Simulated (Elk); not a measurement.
Cell and atoms:

```
Ag I
1.0
     6.06700    0.00000    0.00000
     0.00000    6.06700    0.00000
     0.00000    0.00000    6.06700
Ag I
4 4
Cartesian
  0.0000 0.0000 0.0000
  0.0000 3.0335 3.0335
  3.0335 0.0000 3.0335
  3.0335 3.0335 0.0000
  3.0335 0.0000 0.0000
  3.0335 3.0335 3.0335
  0.0000 0.0000 3.0335
  0.0000 3.0335 0.0000
```

### Characterise the structure given above.

It has the composition AgI. It belongs to space group Fm-3m (No. 225) and has a face-centred cubic lattice. In terms of structure types, this is rock salt (NaCl type). Atoms per cell: 8 (4 Ag, 4 I). The Ag atoms are each bonded to six I in an octahedral arrangement at 3.03 Å. Each I atom has six Ag in an octahedral arrangement at 3.03 Å around it. The bonds build a three-dimensional framework.

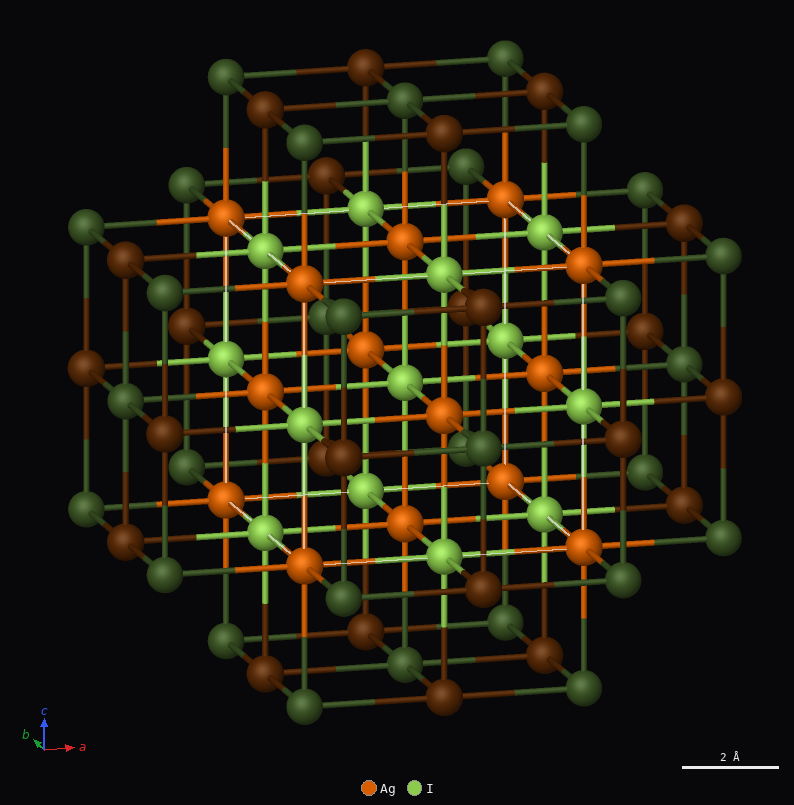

An orthographic ball-and-stick view of the structure, slightly off an axis. Atoms at the boundary of the conventional unit cell (the box) are drawn once for each face, edge or corner they touch. Bonds that leave the box are completed with the atoms at their other ends, in fainter colours. Colours: silver orange, iodine green.

Starting structure: a structure as deposited in the Crystallography Open Database. Earlier steps of the study, as a rule a relaxation of our own, may have changed the cell and positions, so they can lie some per cent off the listed ones. A calculation with Elk used it as input.

Run time: a run of the Elk calculation behind this (2 atoms in its input) took 51 s of wall time on one thread of Intel Xeon 6975P-C (Granite Rapids). Launch command: `OMP_NUM_THREADS=1 elk`. The host was shared with other jobs.
